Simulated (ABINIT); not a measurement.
## Run report: C, single-point calculation

System: C (P6/mmm, 2 atoms in the cell).
Method: Kohn-Sham DFT of a periodic cell, LDA, PseudoDojo NC SR LDA v0.4 stringent, no spin polarisation (ABINIT 10.8.3).

The structure derives from a Materials Project entry.

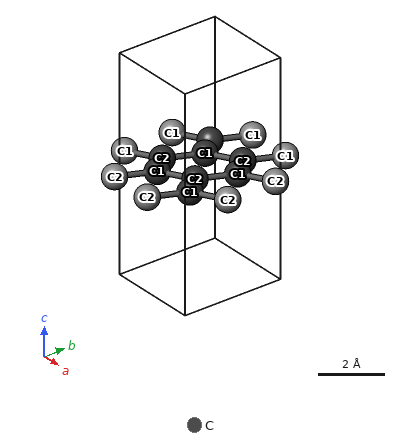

Fig. 1: The structure (ball-and-stick view of the 2 × 2 repeat of the cell, with the vacuum cut short, seen slightly off an axis; neighbours outside the cell are drawn fainter; atoms are numbered from 1 in the order of the input). An atom can appear more than once, as a periodic image. Near neighbours in the periodic cell (some may lie outside the picture): C has 3 C at 1.42 Å.

Key numbers

- outcome: converged
- space group (tolerance 0.01 Å): P6/mmm (191)
- electrons treated: 8
- free energy: −328.1989 eV
- Fermi energy: −0.815 eV
- gap on the k-point mesh: none (metallic)
- pressure: −1.06 GPa
- largest force (length of the vector): under 0.001 eV/Å
- hardware: 1 thread of Arm Neoverse V2, 24 GiB of memory available, shared host
- wall time: 17 s
- peak memory: 0.07 GiB

Input
```
pp_dirpath "./"
pseudos "C.upf"

acell 3*1.0 Angstrom
rprim
     2.4561701622     0.0000000000     0.0000000000
    -1.2280850811     2.1271057565     0.0000000000
     0.0000000000     0.0000000000     8.5238033600
ntypat 1
znucl 6
natom 2
typat 1 1
xred
     0.6666666667     0.3333333333     0.0000000000
     0.3333333333     0.6666666667     0.0000000000

ecut 41.0

kptopt 1
ngkpt 9 9 2
nshiftk 1
shiftk 0.0 0.0 0.0

ixc 7

nband 8
occopt 3
tsmear 0.05 eV

nstep 100
tolvrs 1.0e-10

iomode 3
prtwf 0
prtden 0
prteig 0
prtebands 0
enunit 1
prtvol 2
```

Launch command:
```bash
abinit run.abi > log 2>&1
```

Log
```
.Version 10.8.3 of ABINIT
 Symmetries : space group P6/m m m (#191); Bravais hP (primitive hexag.)
================================================================================
 Values of the parameters that define the memory need of the present run
     intxc =       0    ionmov =       0      iscf =       7    lmnmax =       4
     lnmax =       4     mgfft =      96  mpssoang =       2    mqgrid =    4643
     natom =       2  nloc_mem =       1    nspden =       1   nspinor =       1
    nsppol =       1      nsym =      24    n1xccc =    2501    ntypat =       1
    occopt =       3   xclevel =       1
       mpw =        3794          nfft =       86400          nkpt =          24
================================================================================
================================================================================

--------------------------------------------------------------------------------
------------- Echo of variables that govern the present computation ------------
--------------------------------------------------------------------------------
 -outvars: echo values of preprocessed input variables --------
            acell      1.8897261259E+00  1.8897261259E+00  1.8897261259E+00 Bohr
              amu      1.20110000E+01
             ecut      4.10000000E+01 Hartree
           enunit           1
              ixc           7
         kptrlatt        9    0    0      0    9    0      0    0    2
          kptrlen      4.17734003E+01
            natom           2
            nband           8
            ngfft          30      30      96
             nkpt          24
            nstep         100
             nsym          24
           ntypat           1
           occopt           3
           prtden           0
        prtebands           0
           prteig           0
           prtvol           2
            prtwf           0
            rprim      2.4561701622E+00  0.0000000000E+00  0.0000000000E+00
                      -1.2280850811E+00  2.1271057565E+00  0.0000000000E+00
                       0.0000000000E+00  0.0000000000E+00  8.5238033600E+00
          spgroup         191
           tolvrs      1.00000000E-10
           tsmear      1.83746611E-03 Hartree
            typat      1  1
           xangst      1.2280850811E+00  7.0903525217E-01  0.0000000000E+00
                       3.4364889530E-17  1.4180705043E+00  0.0000000000E+00
            xcart      2.3207444626E+00  1.3398824402E+00  0.0000000000E+00
                       6.4940229559E-17  2.6797648804E+00  0.0000000000E+00
             xred      6.6666666667E-01  3.3333333333E-01  0.0000000000E+00
                       3.3333333333E-01  6.6666666667E-01  0.0000000000E+00
            znucl        6.00000

================================================================================

 chkinp: Checking input parameters for consistency.

================================================================================
== DATASET  1 ==================================================================

--- !DatasetInfo
iteration_state: {dtset: 1, }
dimensions: {natom: 2, nkpt: 24, mband: 8, nsppol: 1, nspinor: 1, nspden: 1, mpw: 3794, }
cutoff_energies: {ecut:  41.0, pawecutdg:  -1.0, }
electrons: {nelect:   8.00000000E+00, charge:   0.00000000E+00, occopt:   3.00000000E+00, tsmear:   1.83746611E-03, }
meta: {optdriver: 0, ionmov: 0, optcell: 0, iscf: 7, paral_kgb: 0, }
...

 Exchange-correlation functional for the present dataset will be:
  LDA: Perdew-Wang 92 LSD fit to Ceperley-Alder data - ixc=7
  J.P.Perdew and Y.Wang, PRB 45, 13244 (1992)

 Real(R)+Recip(G) space primitive vectors, cartesian coordinates (Bohr,Bohr^-1):
 R(1)=  4.6414889  0.0000000  0.0000000  G(1)=  0.2154481  0.1243890  0.0000000
 R(2)= -2.3207445  4.0196473  0.0000000  G(2)=  0.0000000  0.2487780  0.0000000
 R(3)=  0.0000000  0.0000000 16.1076539  G(3)=  0.0000000  0.0000000  0.0620823
 Unit cell volume ucvol=  3.0052289E+02 bohr^3
 Angles (23,13,12)=  9.00000000E+01  9.00000000E+01  1.20000000E+02 degrees

 getcut: wavevector=  0.0000  0.0000  0.0000  ngfft=  30  30  96
         ecut(hartree)=     41.000   => boxcut(ratio)=   2.06767

--- Pseudopotential description ------------------------------------------------
- pspini: atom type   1  psp file is ./C.upf
12 -1012 1 -1 1234                            pspcod,pspxc,lmax,lloc,mmax
     nproj     2     2

   6.96164805E+01                                ecore*ucvol(ha*bohr**3)
--------------------------------------------------------------------------------

================================================================================

--- !BeginCycle
iteration_state: {dtset: 1, }
solver: {iscf: 7, nstep: 100, nline: 4, wfoptalg: 0, }
tolerances: {tolvrs: 1.00E-10, }
...

     iter   Etot(hartree)      deltaE(h)  residm     vres2
 ETOT  1  -12.019742718465    -1.202E+01 7.746E-02 7.925E+02
 ETOT  2  -12.060137469776    -4.039E-02 3.194E-02 1.362E+02
 ETOT  3  -12.060671679339    -5.342E-04 4.413E-03 8.132E+01
 ETOT  4  -12.061046626028    -3.749E-04 2.597E-03 2.800E+01
 ETOT  5  -12.061074225339    -2.760E-05 2.023E-03 1.131E+01
 ETOT  6  -12.061088431614    -1.421E-05 4.798E-02 5.046E-01
 ETOT  7  -12.061088508845    -7.723E-08 1.511E-03 1.618E-03
 ETOT  8  -12.061088532725    -2.388E-08 1.666E-04 9.940E-05
 ETOT  9  -12.061088532983    -2.583E-10 2.015E-05 1.077E-06
 ETOT 10  -12.061088532995    -1.227E-11 5.362E-05 3.870E-09
 ETOT 11  -12.061088532993     2.615E-12 9.051E-06 4.472E-11

 At SCF step   11       vres2   =  4.47E-11 < tolvrs=  1.00E-10 =>converged.

 Cartesian components of stress tensor (hartree/bohr^3)
  sigma(1 1)=  5.27364551E-05  sigma(3 2)=  0.00000000E+00
  sigma(2 2)=  5.27364551E-05  sigma(3 1)=  0.00000000E+00
  sigma(3 3)=  2.20440811E-06  sigma(2 1)=  0.00000000E+00

--- !ResultsGS
iteration_state: {dtset: 1, }
comment   : Summary of ground state results
lattice_vectors:
- [  4.6414889,   0.0000000,   0.0000000, ]
- [ -2.3207445,   4.0196473,   0.0000000, ]
- [  0.0000000,   0.0000000,  16.1076539, ]
lattice_lengths: [   4.64149,    4.64149,   16.10765, ]
lattice_angles: [ 90.000,  90.000, 120.000, ] # degrees, (23, 13, 12)
lattice_volume:   3.0052289E+02
convergence: {deltae:  2.615E-12, res2:  4.472E-11, residm:  9.051E-06, diffor: null, }
etotal    :  -1.20610885E+01
entropy   :   0.00000000E+00
fermie    :  -2.99420062E-02
cartesian_stress_tensor: # hartree/bohr^3
- [  5.27364551E-05,   0.00000000E+00,   0.00000000E+00, ]
- [  0.00000000E+00,   5.27364551E-05,   0.00000000E+00, ]
- [  0.00000000E+00,   0.00000000E+00,   2.20440811E-06, ]
pressure_GPa:  -1.0560E+00
xred      :
- [  6.6667E-01,   3.3333E-01,   0.0000E+00,  C]
- [  3.3333E-01,   6.6667E-01,   0.0000E+00,  C]
cartesian_forces: # hartree/bohr
- [ -2.32050126E-28,  -2.67948405E-28,  -0.00000000E+00, ]
- [  2.32050126E-28,   2.67948405E-28,  -0.00000000E+00, ]
force_length_stats: {min:   3.54462422E-28, max:   3.54462422E-28, mean:   3.54462422E-28, }
...

 Integrated electronic density in atomic spheres:
 ------------------------------------------------
 Atom  Sphere_radius  Integrated_density
    1        2.00000          4.78680933
    2        2.00000          4.78680933
================================================================================

 ----iterations are completed or convergence reached----

 Mean square residual over all n,k,spin=   16.931E-08; max=  90.512E-07
   0.0000  0.0000  0.0000    1  9.08958E-09 kpt; spin; max resid(k); each band:
  4.35E-15 5.78E-15 5.98E-17 1.65E-17 2.46E-13 2.70E-14 9.09E-09 1.31E-10
   0.1111  0.0000  0.0000    1  3.84512E-09 kpt; spin; max resid(k); each band:
  3.43E-15 5.80E-15 3.25E-17 8.14E-17 9.03E-14 1.52E-12 1.88E-09 3.85E-09
   0.2222  0.0000  0.0000    1  7.56596E-07 kpt; spin; max resid(k); each band:
  3.83E-15 2.61E-17 5.48E-15 3.17E-17 1.55E-13 7.69E-14 1.29E-10 7.57E-07
   0.3333  0.0000  0.0000    1  1.34975E-13 kpt; spin; max resid(k); each band:
  2.26E-15 3.50E-17 2.67E-17 5.43E-15 1.73E-15 4.69E-14 1.13E-14 1.35E-13
   0.4444  0.0000  0.0000    1  6.92259E-13 kpt; spin; max resid(k); each band:
  1.72E-15 6.59E-17 2.09E-17 3.66E-15 2.71E-15 5.60E-16 5.68E-14 6.92E-13
   0.1111  0.1111  0.0000    1  5.50647E-06 kpt; spin; max resid(k); each band:
  4.01E-15 5.55E-15 4.88E-17 4.40E-17 1.49E-12 1.31E-12 1.16E-06 5.51E-06
   0.2222  0.1111  0.0000    1  2.02563E-07 kpt; spin; max resid(k); each band:
  2.60E-15 6.17E-17 1.76E-16 5.36E-15 2.22E-13 1.00E-14 1.34E-13 2.03E-07
   0.3333  0.1111  0.0000    1  2.66803E-13 kpt; spin; max resid(k); each band:
  1.87E-15 3.63E-17 1.99E-16 4.74E-15 1.33E-15 2.67E-13 7.12E-14 2.09E-13
   0.4444  0.1111  0.0000    1  4.78915E-08 kpt; spin; max resid(k); each band:
  1.85E-15 1.50E-15 1.96E-16 1.22E-16 7.40E-16 2.33E-15 1.33E-10 4.79E-08
   0.2222  0.2222  0.0000    1  4.98954E-06 kpt; spin; max resid(k); each band:
  2.21E-15 8.21E-17 4.59E-16 5.00E-15 7.34E-16 6.46E-14 2.80E-11 4.99E-06
   0.3333  0.2222  0.0000    1  4.43844E-10 kpt; spin; max resid(k); each band:
  1.68E-15 6.57E-17 6.30E-16 1.59E-15 9.70E-16 1.10E-11 5.46E-13 4.44E-10
   0.3333  0.3333  0.0000    1  1.66568E-07 kpt; spin; max resid(k); each band:
  1.88E-15 1.88E-15 3.11E-17 1.11E-16 1.11E-16 3.48E-15 1.16E-11 1.67E-07
   0.0000  0.0000  0.5000    1  6.80389E-07 kpt; spin; max resid(k); each band:
  1.49E-14 2.95E-15 4.61E-17 5.51E-17 5.28E-14 6.11E-14 8.66E-12 6.80E-07
   0.1111  0.0000  0.5000    1  4.46662E-06 kpt; spin; max resid(k); each band:
  7.36E-15 3.22E-15 3.51E-17 2.25E-17 2.40E-14 2.06E-13 8.09E-10 4.47E-06
   0.2222  0.0000  0.5000    1  3.99993E-12 kpt; spin; max resid(k); each band:
  4.87E-15 3.83E-17 3.14E-15 3.36E-17 1.57E-14 2.49E-14 4.00E-12 8.22E-14
   0.3333  0.0000  0.5000    1  4.46848E-13 kpt; spin; max resid(k); each band:
  2.45E-15 3.72E-17 2.78E-17 2.89E-15 1.78E-15 2.58E-14 4.47E-13 7.58E-15
   0.4444  0.0000  0.5000    1  1.20854E-13 kpt; spin; max resid(k); each band:
  2.22E-15 6.68E-17 2.27E-17 2.26E-15 1.81E-15 5.93E-16 3.68E-15 1.21E-13
   0.1111  0.1111  0.5000    1  3.71977E-09 kpt; spin; max resid(k); each band:
  4.53E-15 2.91E-15 4.89E-17 1.36E-16 1.09E-14 4.31E-14 9.41E-10 3.72E-09
   0.2222  0.1111  0.5000    1  4.95233E-13 kpt; spin; max resid(k); each band:
  3.16E-15 5.56E-17 1.76E-16 2.95E-15 8.70E-15 2.26E-14 4.95E-13 2.95E-13
   0.3333  0.1111  0.5000    1  2.77130E-13 kpt; spin; max resid(k); each band:
  2.35E-15 3.85E-17 2.01E-16 2.81E-15 1.00E-15 6.92E-14 9.40E-14 2.77E-13
   0.4444  0.1111  0.5000    1  9.05118E-06 kpt; spin; max resid(k); each band:
  2.37E-15 2.78E-16 1.91E-16 1.37E-16 4.55E-15 3.11E-15 9.05E-06 5.07E-06
   0.2222  0.2222  0.5000    1  1.23001E-08 kpt; spin; max resid(k); each band:
  2.33E-15 8.49E-17 5.89E-16 3.00E-15 4.88E-16 1.72E-14 1.29E-12 1.23E-08
   0.3333  0.2222  0.5000    1  9.23392E-11 kpt; spin; max resid(k); each band:
  2.22E-15 6.69E-17 6.37E-16 1.77E-15 8.82E-16 7.31E-13 3.59E-12 9.23E-11
   0.3333  0.3333  0.5000    1  3.76815E-07 kpt; spin; max resid(k); each band:
  2.01E-15 2.01E-15 2.90E-17 1.25E-16 1.76E-16 1.57E-15 1.19E-13 3.77E-07
 reduced coordinates (array xred) for    2 atoms
       0.666666666667      0.333333333333      0.000000000000
       0.333333333333      0.666666666667      0.000000000000
 rms dE/dt=  6.9524E-28; max dE/dt=  1.0771E-27; dE/dt below (all hartree)
    1       0.000000000000      0.000000000000      0.000000000000
    2      -0.000000000000     -0.000000000000      0.000000000000

 cartesian coordinates (angstrom) at end:
    1      1.22808508110000     0.70903525216667     0.00000000000000
    2      0.00000000000000     1.41807050433333     0.00000000000000

 cartesian forces (hartree/bohr) at end:
    1     -0.00000000000000    -0.00000000000000    -0.00000000000000
    2      0.00000000000000     0.00000000000000    -0.00000000000000
 frms,max,avg= 2.0464897E-28 2.6794841E-28   0.000E+00  0.000E+00  0.000E+00 h/b

 cartesian forces (eV/Angstrom) at end:
    1     -0.00000000000000    -0.00000000000000    -0.00000000000000
    2      0.00000000000000     0.00000000000000    -0.00000000000000
 frms,max,avg= 1.0523473E-26 1.3778461E-26   0.000E+00  0.000E+00  0.000E+00 e/A
 length scales=  1.889726125908  1.889726125908  1.889726125908 bohr
              =  1.000000000000  1.000000000000  1.000000000000 angstroms
 Fermi (or HOMO) energy (eV) =  -0.81476   Average Vxc (eV)=  -5.16491
 Eigenvalues (   eV  ) for nkpt=  24  k points:
 kpt#   1, nband=  8, wtk=  0.00617, kpt=  0.0000  0.0000  0.0000 (reduced coord)
 -20.22381   -8.54657   -3.83543   -3.83543    2.32172    4.65873    6.28778    7.61029
 kpt#   2, nband=  8, wtk=  0.03704, kpt=  0.1111  0.0000  0.0000 (reduced coord)
 -19.93253   -8.19397   -4.93380   -4.41721    2.71979    5.04682    6.66433    7.72107
 kpt#   3, nband=  8, wtk=  0.03704, kpt=  0.2222  0.0000  0.0000 (reduced coord)
 -19.06417   -7.46000   -7.15411   -5.58964    3.91327    6.17183    7.24971    7.43955
 kpt#   4, nband=  8, wtk=  0.03704, kpt=  0.3333  0.0000  0.0000 (reduced coord)
 -17.63805  -10.37898   -6.62439   -5.50707    4.11056    5.88991    7.13473    8.14641
 kpt#   5, nband=  8, wtk=  0.03704, kpt=  0.4444  0.0000  0.0000 (reduced coord)
 -15.71684  -13.13472   -7.19589   -3.63246    1.38192    6.85931    8.65762   10.68868
 kpt#   6, nband=  8, wtk=  0.03704, kpt=  0.1111  0.1111  0.0000 (reduced coord)
 -19.35274   -7.49703   -6.46601   -5.57789    3.51641    5.81630    7.42608    8.00675
 kpt#   7, nband=  8, wtk=  0.07407, kpt=  0.2222  0.1111  0.0000 (reduced coord)
 -18.20561   -8.90018   -6.97189   -6.14397    5.10557    5.38150    7.34113    8.42690
 kpt#   8, nband=  8, wtk=  0.07407, kpt=  0.3333  0.1111  0.0000 (reduced coord)
 -16.52515  -11.66029   -7.85569   -4.29026    2.51214    7.46196    8.19095    9.49584
 kpt#   9, nband=  8, wtk=  0.03704, kpt=  0.4444  0.1111  0.0000 (reduced coord)
 -14.71695  -13.86807   -8.15693   -2.92827    0.76270    8.03789   10.50823   10.60494
 kpt#  10, nband=  8, wtk=  0.03704, kpt=  0.2222  0.2222  0.0000 (reduced coord)
 -16.80293  -10.37710   -9.01555   -4.54100    3.15801    7.07886    8.98835   10.60031
 kpt#  11, nband=  8, wtk=  0.07407, kpt=  0.3333  0.2222  0.0000 (reduced coord)
 -14.93777  -12.51245  -10.00316   -2.63735    0.90232    9.76896   10.16731   10.84071
 kpt#  12, nband=  8, wtk=  0.01235, kpt=  0.3333  0.3333  0.0000 (reduced coord)
 -13.25101  -13.25101  -11.50914   -0.81474   -0.81474    9.64558   12.09001   12.09003
 kpt#  13, nband=  8, wtk=  0.00617, kpt=  0.0000  0.0000  0.5000 (reduced coord)
 -20.22381   -8.54692   -3.83536   -3.83536    2.93894    3.24184    7.61037    7.61041
 kpt#  14, nband=  8, wtk=  0.03704, kpt=  0.1111  0.0000  0.5000 (reduced coord)
 -19.93253   -8.19432   -4.93382   -4.41720    3.32935    3.64302    7.69801    8.82172
 kpt#  15, nband=  8, wtk=  0.03704, kpt=  0.2222  0.0000  0.5000 (reduced coord)
 -19.06417   -7.45998   -7.15439   -5.58961    4.49985    4.83715    7.21214    7.52542
 kpt#  16, nband=  8, wtk=  0.03704, kpt=  0.3333  0.0000  0.5000 (reduced coord)
 -17.63805  -10.37898   -6.62440   -5.50728    4.10749    6.41944    6.86382    7.16778
 kpt#  17, nband=  8, wtk=  0.03704, kpt=  0.4444  0.0000  0.5000 (reduced coord)
 -15.71684  -13.13473   -7.19586   -3.63257    1.38146    6.85949    9.14991    9.60025
 kpt#  18, nband=  8, wtk=  0.03704, kpt=  0.1111  0.1111  0.5000 (reduced coord)
 -19.35274   -7.49732   -6.46602   -5.57794    4.11154    4.44274    8.00555    8.29278
 kpt#  19, nband=  8, wtk=  0.07407, kpt=  0.2222  0.1111  0.5000 (reduced coord)
 -18.20561   -8.90019   -6.97191   -6.14422    5.36978    5.67035    6.05461    8.48464
 kpt#  20, nband=  8, wtk=  0.07407, kpt=  0.3333  0.1111  0.5000 (reduced coord)
 -16.52515  -11.66028   -7.85571   -4.29044    2.51169    7.92506    8.25097    8.38484
 kpt#  21, nband=  8, wtk=  0.03704, kpt=  0.4444  0.1111  0.5000 (reduced coord)
 -14.71695  -13.86806   -8.15693   -2.92836    0.76237    8.03793   10.92244   10.97122
 kpt#  22, nband=  8, wtk=  0.03704, kpt=  0.2222  0.2222  0.5000 (reduced coord)
 -16.80293  -10.37710   -9.01554   -4.54123    3.15799    7.60184    7.93303   10.71146
 kpt#  23, nband=  8, wtk=  0.07407, kpt=  0.3333  0.2222  0.5000 (reduced coord)
 -14.93776  -12.51246  -10.00316   -2.63747    0.90222    9.92124   10.19346   10.85711
 kpt#  24, nband=  8, wtk=  0.01235, kpt=  0.3333  0.3333  0.5000 (reduced coord)
 -13.25099  -13.25099  -11.50912   -0.81479   -0.81479    9.61969   12.22258   12.22262
 Total charge density [el/Bohr^3]
)     Maximum=    3.3410E-01  at reduced coord.    0.4333    0.8667    0.0000
)Next maximum=    3.3410E-01  at reduced coord.    0.4333    0.5667    0.0000
)     Minimum=    3.4404E-07  at reduced coord.    0.0000    0.0000    0.5000
)Next minimum=    3.4601E-07  at reduced coord.    0.0333    0.0000    0.5000
   Integrated=    8.0000E+00

--- !EnergyTerms
iteration_state     : {dtset: 1, }
comment             : Components of total free energy in Hartree
kinetic             :  8.47664807704974E+00
hartree             :  1.88876725404426E+01
xc                  : -4.27730703102646E+00
Ewald energy        :  9.09046871603689E+00
psp_core            :  2.31651173941769E-01
local_psp           : -4.38107240480286E+01
non_local_psp       : -6.59372170356614E-01
internal            : -1.20609627419408E+01
'-kT*entropy'       : -1.25791051889311E-04
total_energy        : -1.20610885329927E+01
total_energy_eV     : -3.28198938618236E+02
band_energy         : -2.91914146522923E+00
...

 Cartesian components of stress tensor (hartree/bohr^3)
  sigma(1 1)=  5.27364551E-05  sigma(3 2)=  0.00000000E+00
  sigma(2 2)=  5.27364551E-05  sigma(3 1)=  0.00000000E+00
  sigma(3 3)=  2.20440811E-06  sigma(2 1)=  0.00000000E+00

-Cartesian components of stress tensor (GPa)         [Pressure= -1.0560E+00 GPa]
- sigma(1 1)=  1.55156008E+00  sigma(3 2)=  0.00000000E+00
- sigma(2 2)=  1.55156008E+00  sigma(3 1)=  0.00000000E+00
- sigma(3 3)=  6.48559256E-02  sigma(2 1)=  0.00000000E+00

== END DATASET(S) ==============================================================
================================================================================

 -outvars: echo values of variables after computation  --------
            acell      1.8897261259E+00  1.8897261259E+00  1.8897261259E+00 Bohr
           etotal     -1.2061088533E+01
            fcart     -2.3205012586E-28 -2.6794840526E-28 -0.0000000000E+00
                       2.3205012586E-28  2.6794840526E-28 -0.0000000000E+00
            rprim      2.4561701622E+00  0.0000000000E+00  0.0000000000E+00
                      -1.2280850811E+00  2.1271057565E+00  0.0000000000E+00
                       0.0000000000E+00  0.0000000000E+00  8.5238033600E+00
           strten      5.2736455127E-05  5.2736455114E-05  2.2044081055E-06
                       0.0000000000E+00  0.0000000000E+00  0.0000000000E+00
           xangst      1.2280850811E+00  7.0903525217E-01  0.0000000000E+00
                       3.4364889530E-17  1.4180705043E+00  0.0000000000E+00
             xred      6.6666666667E-01  3.3333333333E-01  0.0000000000E+00
                       3.3333333333E-01  6.6666666667E-01  0.0000000000E+00
 Calculation completed.
```
